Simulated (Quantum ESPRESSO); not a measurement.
CaF₂: band-structure run (part 1 of 2)

The run: band-structure run of CaF₂ (Fm-3m, 3 atoms in the cell). Method and program: Kohn-Sham DFT of a periodic cell, PBEsol, PseudoDojo 0.4.1 SR PBEsol standard, no spin polarisation (Quantum ESPRESSO 7.5).

The structure derives from an entry of the Crystallography Open Database.

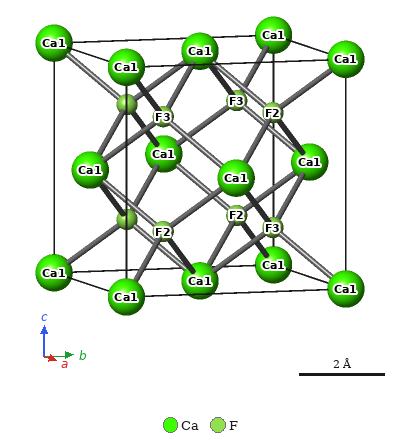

*The structure (ball-and-stick view of the cell 4 times as large as that of the calculation, set on its symmetry axes, seen slightly off an axis; atoms are numbered from 1 in the order of the input).*

## Input file
```
&CONTROL
  calculation = 'scf'
  prefix = 'pwscf'
  outdir = './tmp'
  pseudo_dir = './pseudo'
  tprnfor = .true.
  tstress = .true.
  disk_io = 'low'
/
&SYSTEM
  ibrav = 0
  A = 3.86221724
  nat = 3
  ntyp = 2
  ecutwfc = 84
  nbnd = 19
  occupations = 'smearing'
  smearing = 'fd'
  degauss = 0.00367493
/
&ELECTRONS
  conv_thr = 6d-10
  electron_maxstep = 120
  mixing_beta = 0.5
/
ATOMIC_SPECIES
Ca    40.0780 Ca.upf
F     18.9984 F.upf
CELL_PARAMETERS alat
   0.0000000000    0.7071067810    0.7071067810
   0.7071067810    0.0000000000    0.7071067810
   0.7071067810    0.7071067810    0.0000000000
ATOMIC_POSITIONS alat
Ca     0.0000000000    0.0000000000    0.0000000000
F      1.0606601715    1.0606601715    1.0606601715
F      0.3535533905    0.3535533905    0.3535533905
K_POINTS automatic
8 8 8 0 0 0
```

## File bands.in
```
&CONTROL
  calculation = 'bands'
  prefix = 'pwscf'
  outdir = './tmp'
  pseudo_dir = './pseudo'
  disk_io = 'low'
  verbosity = 'high'
/
&SYSTEM
  ibrav = 0
  A = 3.86221724
  nat = 3
  ntyp = 2
  ecutwfc = 84
  nbnd = 19
  occupations = 'smearing'
  smearing = 'fd'
  degauss = 0.00367493
/
&ELECTRONS
  conv_thr = 1d-08
  electron_maxstep = 120
  mixing_beta = 0.5
  diago_full_acc = .true.
/
ATOMIC_SPECIES
Ca    40.0780 Ca.upf
F     18.9984 F.upf
CELL_PARAMETERS alat
   0.0000000000    0.7071067810    0.7071067810
   0.7071067810    0.0000000000    0.7071067810
   0.7071067810    0.7071067810    0.0000000000
ATOMIC_POSITIONS alat
Ca     0.0000000000    0.0000000000    0.0000000000
F      1.0606601715    1.0606601715    1.0606601715
F      0.3535533905    0.3535533905    0.3535533905
K_POINTS crystal
60
 0.0000000000  0.0000000000  0.0000000000 1
 0.0625000000  0.0000000000  0.0625000000 1
 0.1250000000  0.0000000000  0.1250000000 1
 0.1875000000  0.0000000000  0.1875000000 1
 0.2500000000  0.0000000000  0.2500000000 1
 0.3125000000  0.0000000000  0.3125000000 1
 0.3750000000  0.0000000000  0.3750000000 1
 0.4375000000  0.0000000000  0.4375000000 1
 0.5000000000  0.0000000000  0.5000000000 1
 0.5000000000  0.0625000000  0.5625000000 1
 0.5000000000  0.1250000000  0.6250000000 1
 0.5000000000  0.1875000000  0.6875000000 1
 0.5000000000  0.2500000000  0.7500000000 1
 0.4375000000  0.3125000000  0.7500000000 1
 0.3750000000  0.3750000000  0.7500000000 1
 0.3375000000  0.3375000000  0.6750000000 1
 0.3000000000  0.3000000000  0.6000000000 1
 0.2625000000  0.2625000000  0.5250000000 1
 0.2250000000  0.2250000000  0.4500000000 1
 0.1875000000  0.1875000000  0.3750000000 1
 0.1500000000  0.1500000000  0.3000000000 1
 0.1125000000  0.1125000000  0.2250000000 1
 0.0750000000  0.0750000000  0.1500000000 1
 0.0375000000  0.0375000000  0.0750000000 1
 0.0000000000  0.0000000000  0.0000000000 1
 0.0625000000  0.0625000000  0.0625000000 1
 0.1250000000  0.1250000000  0.1250000000 1
 0.1875000000  0.1875000000  0.1875000000 1
 0.2500000000  0.2500000000  0.2500000000 1
 0.3125000000  0.3125000000  0.3125000000 1
 0.3750000000  0.3750000000  0.3750000000 1
 0.4375000000  0.4375000000  0.4375000000 1
 0.5000000000  0.5000000000  0.5000000000 1
 0.5250000000  0.4500000000  0.5250000000 1
 0.5500000000  0.4000000000  0.5500000000 1
 0.5750000000  0.3500000000  0.5750000000 1
 0.6000000000  0.3000000000  0.6000000000 1
 0.6250000000  0.2500000000  0.6250000000 1
 0.5833333333  0.2500000000  0.6666666667 1
 0.5416666667  0.2500000000  0.7083333333 1
 0.5000000000  0.2500000000  0.7500000000 1
 0.5000000000  0.2857142857  0.7142857143 1
 0.5000000000  0.3214285714  0.6785714286 1
 0.5000000000  0.3571428571  0.6428571429 1
 0.5000000000  0.3928571429  0.6071428571 1
 0.5000000000  0.4285714286  0.5714285714 1
 0.5000000000  0.4642857143  0.5357142857 1
 0.5000000000  0.5000000000  0.5000000000 1
 0.4821428571  0.4821428571  0.5357142857 1
 0.4642857143  0.4642857143  0.5714285714 1
 0.4464285714  0.4464285714  0.6071428571 1
 0.4285714286  0.4285714286  0.6428571429 1
 0.4107142857  0.4107142857  0.6785714286 1
 0.3928571429  0.3928571429  0.7142857143 1
 0.3750000000  0.3750000000  0.7500000000 1
 0.6250000000  0.2500000000  0.6250000000 1
 0.5937500000  0.1875000000  0.5937500000 1
 0.5625000000  0.1250000000  0.5625000000 1
 0.5312500000  0.0625000000  0.5312500000 1
 0.5000000000  0.0000000000  0.5000000000 1
```

Command:
```bash
OMP_NUM_THREADS=1 pw.x -in pw.in > pw.out
OMP_NUM_THREADS=1 pw.x -in bands.in > bands.out
```

## What the program printed
```
This program is part of the open-source Quantum ESPRESSO suite
     for quantum simulation of materials; please cite
         "P. Giannozzi et al., J. Phys.:Condens. Matter 21 395502 (2009);
         "P. Giannozzi et al., J. Phys.:Condens. Matter 29 465901 (2017);
         "P. Giannozzi et al., J. Chem. Phys. 152 154105 (2020);
          URL
     in publications or presentations arising from this work. More details at

     Message from routine setup:
     using ibrav=0 with symmetry is DISCOURAGED, use correct ibrav instead

     G-vector sticks info
     --------------------
     sticks:   dense  smooth     PW     G-vecs:    dense   smooth      PW
     Sum        1237    1237    361                28571    28571    4573

     Using Slab Decomposition

     bravais-lattice index     =            0
     lattice parameter (alat)  =       7.2985  a.u.
     unit-cell volume          =     274.9107 (a.u.)^3
     number of atoms/cell      =            3
     number of atomic types    =            2
     number of electrons       =        24.00
     number of Kohn-Sham states=           19
     kinetic-energy cutoff     =      84.0000  Ry
     charge density cutoff     =     336.0000  Ry
     scf convergence threshold =      6.0E-10
     mixing beta               =       0.5000
     number of iterations used =            8  plain     mixing
     Exchange-correlation= PBESOL
                           (   1   4  10   8   0   0   0)

     celldm(1)=   7.298533  celldm(2)=   0.000000  celldm(3)=   0.000000
     celldm(4)=   0.000000  celldm(5)=   0.000000  celldm(6)=   0.000000

     crystal axes: (cart. coord. in units of alat)
               a(1) = (   0.000000   0.707107   0.707107 )
               a(2) = (   0.707107   0.000000   0.707107 )
               a(3) = (   0.707107   0.707107   0.000000 )

     reciprocal axes: (cart. coord. in units 2 pi/alat)
               b(1) = ( -0.707107  0.707107  0.707107 )
               b(2) = (  0.707107 -0.707107  0.707107 )
               b(3) = (  0.707107  0.707107 -0.707107 )

     PseudoPot. # 1 for Ca read from file:
     Ca.upf
     Pseudo is Norm-conserving + core correction, Zval = 10.0
     Generated using ONCVPSP code by D. R. Hamann
     Using radial grid of 1746 points,  6 beta functions with:
                l(1) =   0
                l(2) =   0
                l(3) =   1
                l(4) =   1
                l(5) =   2
                l(6) =   2

     PseudoPot. # 2 for F  read from file:
     F.upf
     Pseudo is Norm-conserving + core correction, Zval =  7.0
     Generated using ONCVPSP code by D. R. Hamann
     Using radial grid of  832 points,  5 beta functions with:
                l(1) =   0
                l(2) =   0
                l(3) =   1
                l(4) =   1
                l(5) =   2

     atomic species   valence    mass     pseudopotential
     Ca               10.00    40.07800     Ca( 1.00)
     F                 7.00    18.99840     F ( 1.00)

     48 Sym. Ops., with inversion, found

   Cartesian axes

     site n.     atom                  positions (alat units)
         1        Ca     tau(   1) = (   0.0000000   0.0000000   0.0000000  )
         2        F      tau(   2) = (   1.0606602   1.0606602   1.0606602  )
         3        F      tau(   3) = (   0.3535534   0.3535534   0.3535534  )

     number of k points=    29  Fermi-Dirac smearing, width (Ry)=  0.0037
                       cart. coord. in units 2pi/alat
        k(    1) = (   0.0000000   0.0000000   0.0000000), wk =   0.0039062
        k(    2) = (   0.0883883   0.0883883  -0.0883883), wk =   0.0312500
        k(    3) = (   0.1767767   0.1767767  -0.1767767), wk =   0.0312500
        k(    4) = (   0.2651650   0.2651650  -0.2651650), wk =   0.0312500
        k(    5) = (  -0.3535534  -0.3535534   0.3535534), wk =   0.0156250
        k(    6) = (   0.1767767   0.0000000   0.0000000), wk =   0.0234375
        k(    7) = (   0.2651650   0.0883883  -0.0883883), wk =   0.0937500
        k(    8) = (   0.3535534   0.1767767  -0.1767767), wk =   0.0937500
        k(    9) = (  -0.2651650  -0.4419417   0.4419417), wk =   0.0937500
        k(   10) = (  -0.1767767  -0.3535534   0.3535534), wk =   0.0937500
        k(   11) = (  -0.0883883  -0.2651650   0.2651650), wk =   0.0937500
        k(   12) = (   0.0000000  -0.1767767   0.1767767), wk =   0.0468750
        k(   13) = (   0.3535534   0.0000000   0.0000000), wk =   0.0234375
        k(   14) = (   0.4419417   0.0883883  -0.0883883), wk =   0.0937500
        k(   15) = (  -0.1767767  -0.5303301   0.5303301), wk =   0.0937500
        k(   16) = (  -0.0883883  -0.4419417   0.4419417), wk =   0.0937500
        k(   17) = (   0.0000000  -0.3535534   0.3535534), wk =   0.0468750
        k(   18) = (   0.5303301   0.0000000  -0.0000000), wk =   0.0234375
        k(   19) = (  -0.0883883  -0.6187184   0.6187184), wk =   0.0937500
        k(   20) = (  -0.0000000  -0.5303301   0.5303301), wk =   0.0468750
        k(   21) = (  -0.7071068   0.0000000   0.0000000), wk =   0.0117188
        k(   22) = (   0.3535534   0.1767767  -0.0000000), wk =   0.0937500
        k(   23) = (  -0.2651650  -0.4419417   0.6187184), wk =   0.1875000
        k(   24) = (  -0.1767767  -0.3535534   0.5303301), wk =   0.0937500
        k(   25) = (  -0.1767767  -0.5303301   0.7071068), wk =   0.0937500
        k(   26) = (  -0.0883883  -0.4419417   0.6187184), wk =   0.1875000
        k(   27) = (   0.0000000  -0.3535534   0.5303301), wk =   0.0937500
        k(   28) = (  -0.7071068   0.1767767   0.0000000), wk =   0.0468750
        k(   29) = (  -0.7071068   0.3535534   0.0000000), wk =   0.0234375

     Dense  grid:    28571 G-vectors     FFT dimensions: (  45,  45,  45)

     Initial potential from superposition of free atoms

     starting charge      23.9953, renormalised to      24.0000
     Starting wfcs are   13 randomized atomic wfcs +    6 random wfcs

     Self-consistent Calculation

     iteration #  1     ecut=    84.00 Ry     beta= 0.50
     Davidson diagonalization with overlap
     ethr =  1.00E-02,  avg # of iterations =  7.4

     total energy              =    -175.96534302 Ry
     estimated scf accuracy    <       0.28675629 Ry

     iteration #  2     ecut=    84.00 Ry     beta= 0.50
     Davidson diagonalization with overlap
     ethr =  1.19E-03,  avg # of iterations =  2.4

     total energy              =    -176.04347566 Ry
     estimated scf accuracy    <       0.04814729 Ry

     iteration #  3     ecut=    84.00 Ry     beta= 0.50
     Davidson diagonalization with overlap
     ethr =  2.01E-04,  avg # of iterations =  2.8

     total energy              =    -176.05221921 Ry
     estimated scf accuracy    <       0.00389863 Ry

     iteration #  4     ecut=    84.00 Ry     beta= 0.50
     Davidson diagonalization with overlap
     ethr =  1.62E-05,  avg # of iterations =  3.0

     total energy              =    -176.05247811 Ry
     estimated scf accuracy    <       0.00006380 Ry

     iteration #  5     ecut=    84.00 Ry     beta= 0.50
     Davidson diagonalization with overlap
     ethr =  2.66E-07,  avg # of iterations =  2.4

     total energy              =    -176.05248609 Ry
     estimated scf accuracy    <       0.00001086 Ry

     iteration #  6     ecut=    84.00 Ry     beta= 0.50
     Davidson diagonalization with overlap
     ethr =  4.52E-08,  avg # of iterations =  2.0

     total energy              =    -176.05248865 Ry
     estimated scf accuracy    <       0.00000700 Ry

     iteration #  7     ecut=    84.00 Ry     beta= 0.50
     Davidson diagonalization with overlap
     ethr =  2.91E-08,  avg # of iterations =  2.0

     total energy              =    -176.05248941 Ry
     estimated scf accuracy    <       0.00000019 Ry

     iteration #  8     ecut=    84.00 Ry     beta= 0.50
     Davidson diagonalization with overlap
     ethr =  7.76E-10,  avg # of iterations =  2.0
```

The PBEsol band structure behind this (3 atoms in its input) needed 56 s (wall time) on one thread of Intel Xeon Platinum 8488C (Sapphire Rapids). The host was shared with other jobs, which can slow a run.
